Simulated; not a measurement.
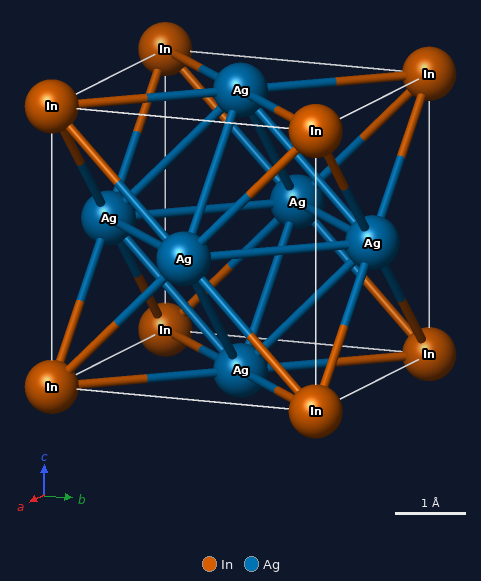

Normal modes of crystalline InAg3 at 0.98 times its rest volume, space group Pm-3m (No. 221), at the zone centre. Style: ball-and-stick. Shown: the cell of the calculation, slightly off an axis.

Level of theory: DFT PBEsol, scalar-relativistic, plane waves, PAW. Settings: plane-wave cutoff 420 eV; k-point mesh 10 × 10 × 10; occupations fermi dirac; smearing width 0.15 eV; no spin polarisation.

The frequencies depend somewhat on the k-mesh and the smearing.

### Which optical modes does it have, at what frequencies, and is it stable there?

The calculation's cell holds 4 atoms, so there are 9 optical modes, in 3 levels. The optical modes span T₂u + 2T₁u. No level is unstable.

```json
{"level": "1", "symmetry": "T₂u", "frequency (cm⁻¹)": "103", "activity": "silent"}
{"level": "2", "symmetry": "T₁u", "frequency (cm⁻¹)": "108", "activity": "infrared-active"}
{"level": "3", "symmetry": "T₁u", "frequency (cm⁻¹)": "166", "activity": "infrared-active"}
```

In this calculation the crystal has no gap, so free carriers would screen its infrared response.

The displacement patterns (one member of each degenerate set):

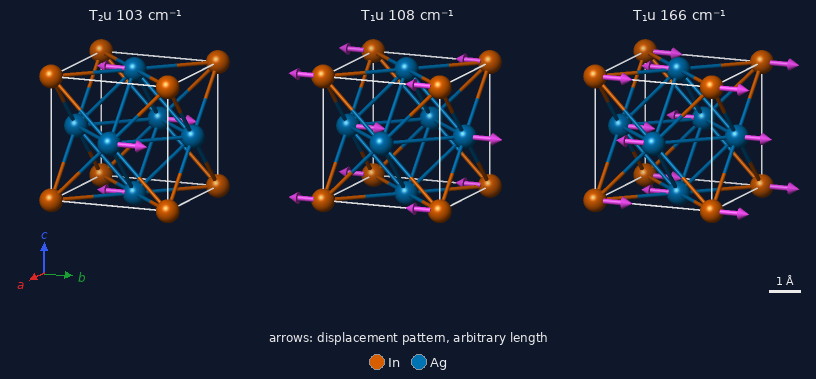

Time and hardware: the PBEsol phonon run behind this took 5.1 min of wall time on one thread of Arm Neoverse V1, with a peak memory of 1.9 GiB. Launch command: `dft run input.yaml --threads 1 --pin off --max-ram 3072MiB --backend cpu --events-out ev --progress --plain --runs-dir out`. The host was shared, so the time is rough. The program was a development build.
